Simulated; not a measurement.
System: CsCl, space group Pm-3m (No. 221).

The given structure:
```
CELL_PARAMETERS angstrom
4.14018 0.00000 0.00000
0.00000 4.14018 0.00000
0.00000 0.00000 4.14018
ATOMIC_POSITIONS crystal
Cs 0.00000 0.00000 0.00000
Cl 0.50000 0.50000 0.50000
```

Input of one of the runs behind the figure:
```
crystal:
  lattice:
    - [4.0983534364, 0.0, 0.0]
    - [0.0, 4.0983534364, 0.0]
    - [0.0, 0.0, 4.0983534364]
  atoms:
    - { symbol: Cs, position: [0.0, 0.0, 0.0] }
    - { symbol: Cl, position: [0.5, 0.5, 0.5] }
basis:
  ecutwfc: 500
kpoints:
  mp_grid: { grid: [6, 6, 6] }
hamiltonian:
  xc: r2scan
scf:
  occupations: { method: gaussian, width: 0.02 }
output:
  forces: true
  stress: true
  eigenvalues: true
```

Launched with:
```bash
dft run input.yaml --threads 1 --pin off --max-ram 2560MiB --backend cpu --events-out ev --progress --plain --runs-dir out
```

Computed with an electronic-structure code: third-order Birch-Murnaghan fit to density functional energies at scaled volumes of the given relaxed cell, shape and atoms relaxed at each volume (as far as symmetry leaves them free); energies count from the fitted minimum; plane waves with PAW datasets, Γ-centred k mesh. Level: r2SCAN, no spin polarisation.

```csv
setting,value
wave cutoff,500 eV
k mesh,6×6×6
occupations,Gaussian
smearing width,0.02 eV
```

Predict the energy above the minimum against volume. The volume takes the values 31.225, 32.290, 33.354, 34.419, 35.484, 36.548, 37.613, 39.032 Å³/atom.

A third-order Birch–Murnaghan fit gives V0 = 35.49 Å³/atom, B0 = 18.3 GPa and B′ = 5.2. The energy above the minimum is 38.1 meV/atom at volume 31.225 Å³/atom and 16.6 meV/atom at 39.032 Å³/atom; the lowest computed point is at volume 35.484 Å³/atom (0.0 meV/atom).

```csv
volume (Å³/atom),energy above the minimum (meV/atom)
31.225,38.1
32.290,20.0
33.354,8.3
34.419,2.0
35.484,0.0
36.548,1.7
37.613,6.4
39.032,16.6
```

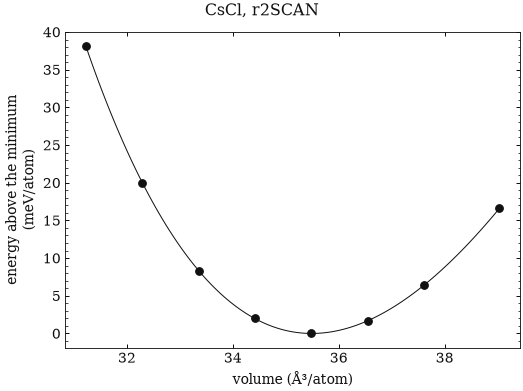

Wall times with 2 atoms in the input, where recorded: r2SCAN single point (7 runs), 2.7 to 3.7 s each; r2SCAN cell relaxation, 11 s. They ran on one thread of Arm Neoverse V2. Each time covers all that its run computed. The hosts were shared with other jobs. The program was a development build.
